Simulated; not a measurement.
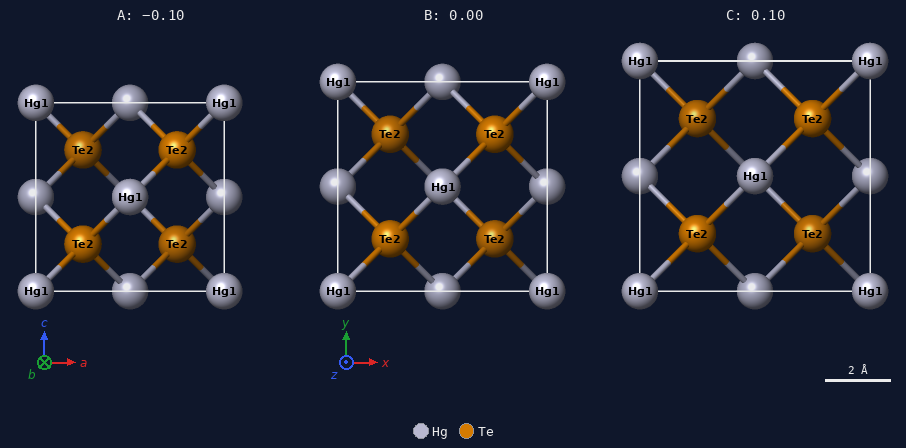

A scan of crystalline HgTe (F-43m): the cell is strained equally along x and y, with the atoms kept at their fractional coordinates. x, y and z are the Cartesian axes of the input. Style: ball-and-stick. Shown: the conventional cell (4 times the calculation's cell), along the b axis. Lengths and directions refer to the drawn axes.

Computed with DFT PBEsol, scalar-relativistic, plane waves, PAW. Set-up: plane-wave cutoff 420 eV; k-point mesh 14 × 14 × 14; occupations gaussian; smearing width 0.15 eV; no spin polarisation. Energies (free energies at the smearing named) are counted from the cell as listed in its source, which wasn't relaxed.

Rank the frames from lowest to highest energy.

Answer. Lowest first: B (the strain 0.00, 0 meV/atom), C (the strain 0.10, 109 meV/atom), A (the strain −0.10, 333 meV/atom). Over the whole scan: of the computed points the lowest is at the strain 0.025, −1 meV/atom. At the ends of the scan the energy is 333 meV/atom (−0.10) and 109 meV/atom (0.10). The unrelaxed reference is under a pressure of 1.3 GPa, which tilts the curve. The distortion takes the space group from F-43m to I-4m2. At the strain −0.10 the cell of the drawing goes a 6.447 → 5.802 Å, c 6.447 → 5.802 Å.

Run times: 6 of the runs behind this (PBEsol single point; inputs of 2 atoms) needed 31 to 58 s of wall time each (median 39 s), on one thread of Arm Neoverse V1 or Intel Xeon at 2.5 GHz (Skylake/Cascade Lake). Launch command: `dft run input.yaml --threads 1 --pin off --max-ram 2560MiB --backend cpu --events-out ev --progress --plain --runs-dir out`. The hosts were shared, and the program was a development build.
